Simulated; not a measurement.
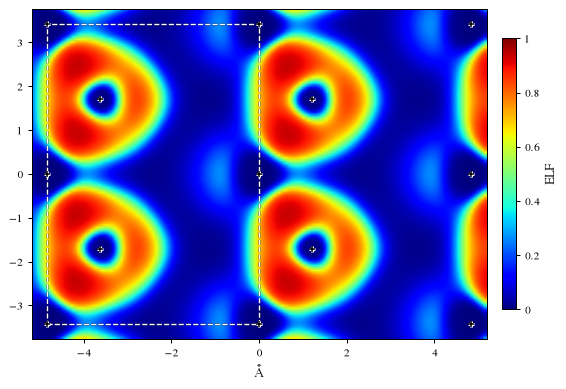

The ELF on a plane through atoms (crosses mark nuclei in the plane).

Theory: DFT PBEsol, scalar-relativistic, plane waves, PAW.

Candidates:
A. BeS, a = 4.84 Å, b = 4.84 Å, c = 4.84 Å, α = 90.00°, β = 90.00°, γ = 90.00°. Space group F-43m.
B. ScCu, a = 3.21 Å, b = 3.21 Å, c = 3.21 Å, α = 90.00°, β = 90.00°, γ = 90.00°. Space group Pm-3m; computed without spin polarisation.

**Which candidate gave the map?**

Candidate A: BeS on the (101) plane of the conventional cell, which holds Be and S. Be–S (2.09 Å): the ELF peaks at about 0.95 between the atoms (a polar covalent bond).

Cost: of two timed runs behind this (PBEsol cell relaxation), the shorter took 1.8 s of wall time and the longer 27 s, on one thread of Arm Neoverse V2 or Intel Xeon Platinum 8488C (Sapphire Rapids). Shared hosts; development build.
